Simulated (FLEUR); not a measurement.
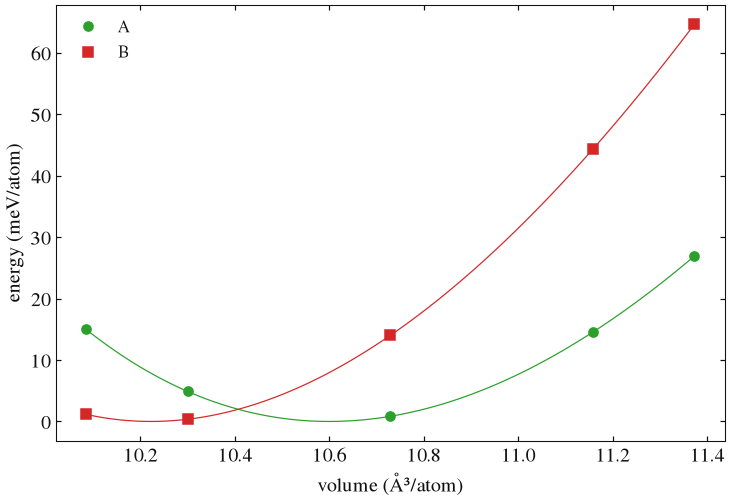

The figure compares two calculations of the energy against volume, each curve from its own zero. The first is for CuO, space group C2/c (No. 15).

The cell holds 4 atoms.

Calculation (FLEUR MaX-R8.1 (later development tree)): all-electron LAPW DFT, no spin polarisation; energies at scaled volumes of the given cell, shape and fractions fixed, counted from the fit's minimum, third-order Birch-Murnaghan fit. Level: PBEsol.

- k mesh: 9×9×5
- occupations: Fermi–Dirac
- smearing width: 0.05 eV
- potentials: all electron
- program settings: basis FLAPW, kmax 5.27 1/bohr

In the second, the level changes from PBEsol to LDA.

**Which of A and B is the second calculation, and what did the change do?**

B. The equilibrium volume falls from 10.60 to 10.22 Å³/atom (−3.6 %) and the bulk modulus rises from 175 to 196 GPa (+12 %).

For both, limits of the calculation: the atomic fractions, and in a volume scan the shape, are frozen while scaling, which makes layered, chain and framework solids too stiff.

V0 and the bulk modulus come from third-order Birch–Murnaghan fits.
